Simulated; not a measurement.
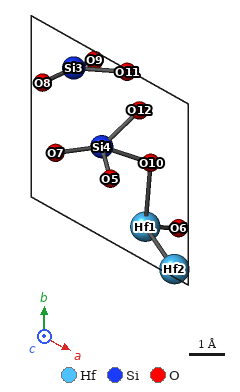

This is the input geometry for a relaxation of solid HfSiO4 (set up in P1). The picture is a ball-and-stick view of the cell of the calculation, reduced to other axes, seen along the c axis. Lengths and directions refer to the drawn axes.

Case: all atoms moved at random, sigma 0.4 Å for each component, cell strained at random, sigma 0.03; relaxed back.

The calculation used DFT PBE, scalar-relativistic, plane waves, PAW.

The input:
```yaml
crystal:
  lattice:
    - [-3.2290899203, 3.1943379072, 3.1343548597]
    - [3.1165546928, -3.2373538102, 3.0575414862]
    - [3.4279057568, 3.4361696467, -3.1818840417]
  atoms:
    - { symbol: Hf, position: [0.6920168221, 0.2297275138, 0.5024851753] }
    - { symbol: Hf, position: [0.1167322136, -0.0163123242, 0.0712033354] }
    - { symbol: Si, position: [0.2853082107, 0.7132040807, 0.4417034051] }
    - { symbol: Si, position: [0.5582488194, 0.5121821467, 0.062438296] }
    - { symbol: O, position: [0.2398371459, 0.3988480209, 0.8939376955] }
    - { symbol: O, position: [0.0098258154, 0.6648752852, 0.7254832165] }
    - { symbol: O, position: [0.377392269, 0.2143373811, 0.0588549484] }
    - { symbol: O, position: [0.0108506104, 0.417699927, 0.3446651208] }
    - { symbol: O, position: [0.6021669874, 1.0547043103, 0.650791507] }
    - { symbol: O, position: [0.6584904449, 0.8610332703, 0.1001987707] }
    - { symbol: O, position: [0.3243590043, 0.9479901325, 0.3364166561] }
    - { symbol: O, position: [0.6247716569, 0.5017102558, 0.811821873] }
basis:
  ecutwfc: 420
kpoints:
  mp_grid: { grid: [6, 6, 6] }
hamiltonian:
  xc: pbe
scf:
  occupations: { method: gaussian, width: 0.05 }
output:
  forces: true
  stress: true
  eigenvalues: true
  write_density: true
  write_potential: true
  elf: true
  volumetric_format: npy
relax:
  adjacent_minimum: "off"
  f_tol: 0.01
  max_steps: 80
```

Run as
```bash
dft run input.yaml --threads 2 --pin off --max-ram 5120MiB --backend cpu --events-out ev --progress --plain --runs-dir out
```

Where does the relaxation end?

After 7 accepted moves (8 points after the start) the energy has fallen by 2724 meV per atom. Largest force component: 32 eV/Å at the start, 0.0051 eV/Å at the end. 1 step only repeated the SCF at the same geometry. The atom that moves furthest is O9 (0.79 Å roughly along [−3 −1 −1]). By element the largest moves are O 0.79 Å, Hf 0.70 Å, Si 0.48 Å. The cell doesn't change. Near-neighbour distances that change, for instance: Hf2–O9 3.348 → 2.125 Å, Si3–O6 2.580 → 1.659 Å, Hf1–O9 1.532 → 2.363 Å, Hf1–Hf2 2.814 → 3.641 Å. New near contacts form, among them: Hf1–O5 (2.73 → 2.12 Å), Hf2–O8 (2.75 → 2.09 Å), Hf2–O9 (3.35 → 2.12 Å), Si3–O6 (2.58 → 1.66 Å). Among the angles between lasting bonds that change: Hf2–O7–Si4 155.1° → 101.3°, O8–Si3–O9 161.3° → 117.4°, O7–Si4–O10 157.3° → 114.5°. The space group (tolerance 0.01 Å) goes from P1 (No. 1) to P-1 (No. 2). Cost: 13 min on 2 threads of Arm Neoverse V2, with other jobs on the host, peak memory 0.93 GiB.

The end point in the same view:

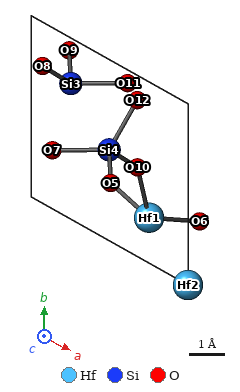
